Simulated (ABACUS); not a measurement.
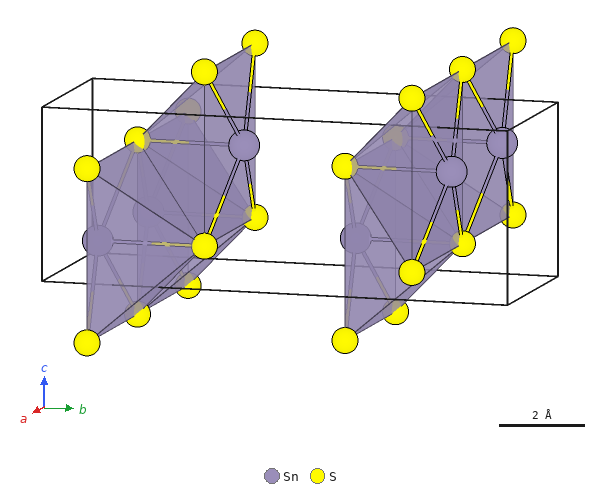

*The structure (polyhedral view of the cell 2 times as large as that of the calculation, set on its symmetry axes, seen slightly off an axis; polyhedra are completed across the faces of the cell).*

## Electronic-structure run, with input and output: SnS (part 1 of 2)

SnS (Cmcm, 4 atoms in the cell), computed with Kohn-Sham DFT of a periodic cell, PBE, PseudoDojo NC SR 0.4.1 PBE standard, no spin polarisation (ABACUS 3.10.1).

The structure derives from an entry of the Crystallography Open Database.

Log:
```
ABACUS v3.10.1

               Atomic-orbital Based Ab-initio Computation at UStc

 ------------------------------------------------------------------------------------

 READING GENERAL INFORMATION
                           global_out_dir = OUT.SnS/
                           global_in_card = INPUT
                               pseudo_dir = ./
                              orbital_dir = ./
                                    DSIZE = 4
                                    GSIZE = 1

 READING UNITCELL INFORMATION
                                    ntype = 2
                  lattice constant (Bohr) = 1.88973
              lattice constant (Angstrom) = 1

 READING ATOM TYPE 1
                               atom label = Sn
                      L=0, number of zeta = 3
                      L=1, number of zeta = 3
                      L=2, number of zeta = 3
                      L=3, number of zeta = 1
             number of atom for this type = 2

 READING ATOM TYPE 2
                               atom label = S
                      L=0, number of zeta = 3
                      L=1, number of zeta = 3
                      L=2, number of zeta = 2
                      L=3, number of zeta = 1
             number of atom for this type = 2

                        TOTAL ATOM NUMBER = 4
DIRECT COORDINATES
    atom                   x                   y                   z     mag                  vx                  vy                  vz
taud_Sn1            0.1200000000        0.8800000000        0.7500000000  0.0000        0.0000000000        0.0000000000        0.0000000000
taud_Sn2            0.8800000000        0.1200000000        0.2500000000  0.0000        0.0000000000        0.0000000000        0.0000000000
taud_S1            0.3490000000        0.6510000000        0.7500000000  0.0000        0.0000000000        0.0000000000        0.0000000000
taud_S2            0.6510000000        0.3490000000        0.2500000000  0.0000        0.0000000000        0.0000000000        0.0000000000

                          Volume (Bohr^3) = 671.138
                             Volume (A^3) = 99.4522

 Lattice vectors: (Cartesian coordinate: in unit of a_0)
               +2.074               -5.74                  +0
               +2.074               +5.74                  +0
                   +0                  +0              +4.177
 Reciprocal vectors: (Cartesian coordinate: in unit of 2 pi/a_0)
             +0.24108           -0.087108                  +0
             +0.24108           +0.087108                  -0
                   -0                  -0           +0.239406
 The esolver type has been set to : ksdft_lcao

                PAO radial cut off (Bohr) = 10

 Read in pseudopotential file is Sn.upf
                     pseudopotential type = NC
          exchange-correlation functional = PBE
                 nonlocal core correction = 1
                        valence electrons = 14
                                     lmax = 2
                           number of zeta = 3
                     number of projectors = 6
                           L of projector = 0
                           L of projector = 0
                           L of projector = 1
                           L of projector = 1
                           L of projector = 2
                           L of projector = 2
                PAO radial cut off (Bohr) = 10

 Read in pseudopotential file is S.upf
                     pseudopotential type = NC
          exchange-correlation functional = PBE
                 nonlocal core correction = 1
                        valence electrons = 6
                                     lmax = 2
                           number of zeta = 2
                     number of projectors = 6
                           L of projector = 0
                           L of projector = 0
                           L of projector = 1
                           L of projector = 1
                           L of projector = 2
                           L of projector = 2
     initial pseudo atomic orbital number = 26

 SETUP THE ELECTRONS NUMBER
            electron number of element Sn = 14
      total electron number of element Sn = 28
             electron number of element S = 6
       total electron number of element S = 12
            AUTOSET number of electrons:  = 40
                           occupied bands = 20
                                   NLOCAL = 126
                                   NBANDS = 30
                                   NBANDS = 30
                                   NLOCAL = 126

%%%%%%%%%%%%%%%%%%%%%%%%%%%%%%%%%%%%%%%%%%%%%%%%%%%%%%%%%%%%%%%%%%%%%%%%%%%%%%%%%%%%%%%%%%%%%%%%%%%%%%%%%%
 Warning: the number of valence electrons in pseudopotential > 4 for Sn: [Kr] 4d10 5s2 5p2
 Pseudopotentials with additional electrons can yield (more) accurate outcomes, but may be less efficient.
 If you're confident that your chosen pseudopotential is appropriate, you can safely ignore this warning.
%%%%%%%%%%%%%%%%%%%%%%%%%%%%%%%%%%%%%%%%%%%%%%%%%%%%%%%%%%%%%%%%%%%%%%%%%%%%%%%%%%%%%%%%%%%%%%%%%%%%%%%%%%

 SETUP THE PLANE WAVE BASIS
 energy cutoff for charge/potential (unit:Ry) = 400
            fft grid for charge/potential = [ 75, 75, 54 ]
                        fft grid division = [ 5, 5, 2 ]
        big fft grid for charge/potential = [ 15, 15, 27 ]
                                     nbxx = 1575
                                     nrxx = 78750

 SETUP PLANE WAVES FOR CHARGE/POTENTIAL
                    number of plane waves = 90651
                         number of sticks = 2693

 PARALLEL PW FOR CHARGE/POTENTIAL
     PROC   COLUMNS(POT)             PW
        1            673          22663
        2            674          22664
        3            673          22663
        4            673          22661
 --------------- sum -------------------
        4           2693          90651
                            number of |g| = 8218
                                  max |g| = 36.1794
                                  min |g| = 0.0303512

----------- Double Check Mixing Parameters Begin ------------
mixing_type: broyden
mixing_beta: 0.7
mixing_gg0: 1
mixing_gg0_min: 0.1
mixing_ndim: 8
----------- Double Check Mixing Parameters End ------------

 LATTICE VECTORS: (CARTESIAN COORDINATE: IN UNIT OF A0)
               +2.074               -5.74                  +0
               +2.074               +5.74                  +0
                   +0                  +0              +4.177
                       right hand lattice = 1
                                   NORM_A = 6.1032
                                   NORM_B = 6.1032
                                   NORM_C = 4.177
                           ALPHA (DEGREE) = 90
                           BETA  (DEGREE) = 90
                           GAMMA (DEGREE) = 140.268

 The lattice vectors have been changed (STRU_SIMPLE.cif)

(for optimal symmetric configuration:)
                             BRAVAIS TYPE = 11
                     BRAVAIS LATTICE NAME = 11. Orthorhombic C (base-centered)
                                    ibrav = 11
                                    IBRAV = 11
                                  BRAVAIS = BASE CENTERED ORTHORHOMBIC CELL
                       LATTICE CONSTANT A = 4.148
                                B/A RATIO = 2.7676
                                C/A RATIO = 1.00699
Original cell was already a primitive cell.
                        ROTATION MATRICES = 8
              PURE POINT GROUP OPERATIONS = 4
                   SPACE GROUP OPERATIONS = 8
                                       C2 = 1
                                       C3 = 0
                                       C4 = 0
                                       C6 = 0
                                       S1 = 1
                                       S3 = 0
                                       S4 = 0
                                       S6 = 0
                              POINT GROUP = C_2h
                                       C2 = 3
                                       C3 = 0
                                       C4 = 0
                                       C6 = 0
                                       S1 = 3
                                       S3 = 0
                                       S4 = 0
                                       S6 = 0
               POINT GROUP IN SPACE GROUP = D_2h

 SETUP K-POINTS
                                    nspin = 1
                   Input type of k points = Monkhorst-Pack(Gamma)
                                   nkstot = 216
                       right hand lattice = 1
(for reciprocal lattice: )
                             BRAVAIS TYPE = 11
                     BRAVAIS LATTICE NAME = 11. Orthorhombic C (base-centered)
                                    ibrav = 11
                       right hand lattice = 1
(for k-lattice: )
                             BRAVAIS TYPE = 11
                     BRAVAIS LATTICE NAME = 11. Orthorhombic C (base-centered)
                                    ibrav = 11
                       right hand lattice = 1
                        ROTATION MATRICES = 8
                               nkstot_ibz = 52
K-POINTS REDUCTION ACCORDING TO SYMMETRY
     IBZ    DIRECT_X    DIRECT_Y    DIRECT_Z  WEIGHT  ibz2bz
       1  0.00000000  0.00000000  0.00000000  0.0046       0
       2  0.16666667  0.00000000  0.00000000  0.0185       1
       3  0.33333333  0.00000000  0.00000000  0.0185       2
       4  0.50000000  0.00000000  0.00000000  0.0093       3
       5  0.16666667  0.16666667  0.00000000  0.0093       7
       6  0.33333333  0.16666667  0.00000000  0.0185       8
       7  0.50000000  0.16666667  0.00000000  0.0185       9
       8 -0.16666667  0.33333333  0.00000000  0.0185      10
       9 -0.16666667  0.16666667  0.00000000  0.0093      11
      10  0.33333333  0.33333333  0.00000000  0.0093      14
      11  0.50000000  0.33333333  0.00000000  0.0185      15
      12 -0.33333333  0.33333333  0.00000000  0.0093      16
      13  0.50000000  0.50000000  0.00000000  0.0046      21
      14  0.00000000  0.00000000  0.16666667  0.0093      36
      15  0.16666667  0.00000000  0.16666667  0.0370      37
      16  0.33333333  0.00000000  0.16666667  0.0370      38
      17  0.50000000  0.00000000  0.16666667  0.0185      39
      18  0.16666667  0.16666667  0.16666667  0.0185      43
      19  0.33333333  0.16666667  0.16666667  0.0370      44
      20  0.50000000  0.16666667  0.16666667  0.0370      45
      21 -0.16666667  0.33333333  0.16666667  0.0370      46
      22 -0.16666667  0.16666667  0.16666667  0.0185      47
      23  0.33333333  0.33333333  0.16666667  0.0185      50
      24  0.50000000  0.33333333  0.16666667  0.0370      51
      25 -0.33333333  0.33333333  0.16666667  0.0185      52
      26  0.50000000  0.50000000  0.16666667  0.0093      57
      27  0.00000000  0.00000000  0.33333333  0.0093      72
      28  0.16666667  0.00000000  0.33333333  0.0370      73
      29  0.33333333  0.00000000  0.33333333  0.0370      74
      30  0.50000000  0.00000000  0.33333333  0.0185      75
[... 22 further k points ...]

                               nkstot now = 52
[... K-POINTS DIRECT COORDINATES: 52 rows ...]

           k-point number in this process = 52
       minimum distributed K point number = 52
[... stars of the k points ...]

[... K-POINTS CARTESIAN COORDINATES: 52 rows ...]

[... K-POINTS DIRECT COORDINATES: 52 rows ...]

 SETUP PLANE WAVES FOR WAVE FUNCTIONS
     energy cutoff for wavefunc (unit:Ry) = 100
              fft grid for wave functions = [ 75, 75, 54 ]
                    number of plane waves = 14643
                         number of sticks = 793

 PARALLEL PW FOR WAVE FUNCTIONS
     PROC   COLUMNS(POT)             PW
        1            198           3660
        2            198           3660
        3            199           3663
        4            198           3660
 --------------- sum -------------------
        4            793          14643

 SET NONLOCAL PSEUDOPOTENTIAL PROJECTORS
 SET NONLOCAL PSEUDOPOTENTIAL PROJECTORS
 max number of nonlocal projetors among all species is 6

 -------------------------------------------
 SELF-CONSISTENT
 -------------------------------------------

 SETUP SEARCHING RADIUS FOR PROGRAM TO SEARCH ADJACENT ATOMS
                  longest orb rcut (Bohr) = 8
   longest nonlocal projector rcut (Bohr) = 2.66
                     search radius (Bohr) = 21.3
              searching radius is (Bohr)) = 21.3
         searching radius unit is (Bohr)) = 1.89
                         PeriodicBoundary = 1
                        Radius(unit:lat0) = 11.3
                                   glayer = [ 4, 4, 4 ]
                             glayer_minus = [ 3, 3, 3 ]

Find the coordinate range of the input atom(unit:lat0).
                                  min_tau = [ -10.4, -38.8, -11.5 ]
                                  max_tau = [ 14.5, 38.8, 15.7 ]
                                BoxNumber = [ 7, 7, 7 ]

 SETUP EXTENDED REAL SPACE GRID FOR GRID INTEGRATION
                          real space grid = [ 75, 75, 54 ]
                 big cell numbers in grid = [ 15, 15, 27 ]
             meshcell numbers in big cell = [ 5, 5, 2 ]
                        extended fft grid = [ 17, 17, 28 ]
                dimension of extened grid = [ 50, 50, 84 ]
                            UnitCellTotal = 125
              Atom number in sub-FFT-grid = 4
    Local orbitals number in sub-FFT-grid = 126
                                ParaV.nnr = 120637
                                 init_chg = atomic

 LCAO ALGORITHM --------------- ION=   1  ELEC=   1--------------------------------

 Density error is 0.0639818510854
----------------------------------------------------------
     Energy           Rydberg                 eV
----------------------------------------------------------
 E_KohnSham     -359.4264998327      -4890.2484099208
 E_Harris       -361.2943646651      -4915.6620147352
 E_Fermi        0.6010215224         8.1773173254
----------------------------------------------------------

 LCAO ALGORITHM --------------- ION=   1  ELEC=   2--------------------------------

 Density error is 0.0282296913992
----------------------------------------------------------
     Energy           Rydberg                 eV
----------------------------------------------------------
 E_KohnSham     -359.4824375435      -4891.0094815209
 E_Harris       -358.8758837113      -4882.7568932589
 E_Fermi        0.6191187170         8.4235422894
----------------------------------------------------------

 LCAO ALGORITHM --------------- ION=   1  ELEC=   3--------------------------------

 Density error is 0.00795492921561
----------------------------------------------------------
     Energy           Rydberg                 eV
----------------------------------------------------------
 E_KohnSham     -359.4938288689      -4891.1644684542
 E_Harris       -359.5569202083      -4892.0228701642
 E_Fermi        0.6113191821         8.3174241734
----------------------------------------------------------

 LCAO ALGORITHM --------------- ION=   1  ELEC=   4--------------------------------

 Density error is 0.00202635332622
----------------------------------------------------------
     Energy           Rydberg                 eV
----------------------------------------------------------
 E_KohnSham     -359.4939266929      -4891.1657994171
 E_Harris       -359.4654240546      -4890.7780011294
 E_Fermi        0.6119111859         8.3254787987
----------------------------------------------------------

 LCAO ALGORITHM --------------- ION=   1  ELEC=   5--------------------------------

 Density error is 0.000319999318656
----------------------------------------------------------
     Energy           Rydberg                 eV
----------------------------------------------------------
 E_KohnSham     -359.4939827052      -4891.1665615037
 E_Harris       -359.4783035365      -4890.9532354706
 E_Fermi        0.6118161217         8.3241853836
----------------------------------------------------------

 LCAO ALGORITHM --------------- ION=   1  ELEC=   6--------------------------------

 Density error is 0.00011882396798
----------------------------------------------------------
     Energy           Rydberg                 eV
----------------------------------------------------------
 E_KohnSham     -359.4939835534      -4891.1665730444
 E_Harris       -359.4912807200      -4891.1297991100
 E_Fermi        0.6118721134         8.3249471889
----------------------------------------------------------

 LCAO ALGORITHM --------------- ION=   1  ELEC=   7--------------------------------

 Density error is 2.3642802716e-05
----------------------------------------------------------
     Energy           Rydberg                 eV
----------------------------------------------------------
 E_KohnSham     -359.4939835777      -4891.1665733748
 E_Harris       -359.4948011745      -4891.1776973509
 E_Fermi        0.6119321973         8.3257646736
----------------------------------------------------------
```
